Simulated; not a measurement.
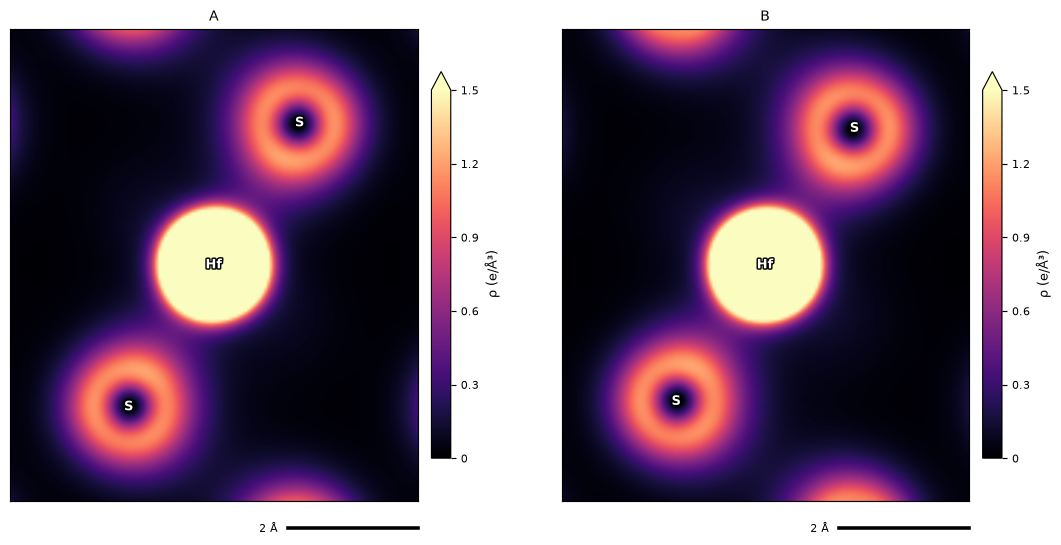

HfS$_{2}$. The valence pseudo-density of two cells that differ in size and shape, on the (110) plane of each (indices in the axes of the calculation cell), at one length scale and on one colour scale: A has 23.0 Å³ an atom and B 22.2.

All numbers below come from an electronic-structure code, DFT PBE+D3(BJ), scalar-relativistic, plane waves, PAW.

The density is the valence pseudo-density of a PAW calculation; it isn't the true density close to the nuclei.

The larger cell:

```
Hf S
1.0
     3.78525    0.00000    0.00000
    -1.89263    3.27812    0.00000
     0.00000    0.00000    5.57112
Hf S
1 2
Direct
  0.00000 0.00000 0.00000
  0.66667 0.33333 0.76395
  0.33333 0.66667 0.23605
```

The smaller cell: a = 3.640 Å, b = 3.640 Å, c = 5.813 Å, α = 90.00°, β = 90.00°, γ = 120.00°.

Q: What does the compression do to the bonding and the properties?

A: From the larger cell to the smaller, the shortest Hf–S contact goes from 2.55 to 2.51 Å, and the density at its midpoint from 0.46 to 0.49 e/Å³; the pressure goes from −1.7 to 3.1 GPa.

Of two timed runs behind this (PBE+D3(BJ) single point; inputs of 3 atoms), the shorter took 7.8 s of wall time and the longer 8 s, on one thread of AMD EPYC 7R43 (Zen 3). The hosts were shared, so the times are rough. The program was a development build.
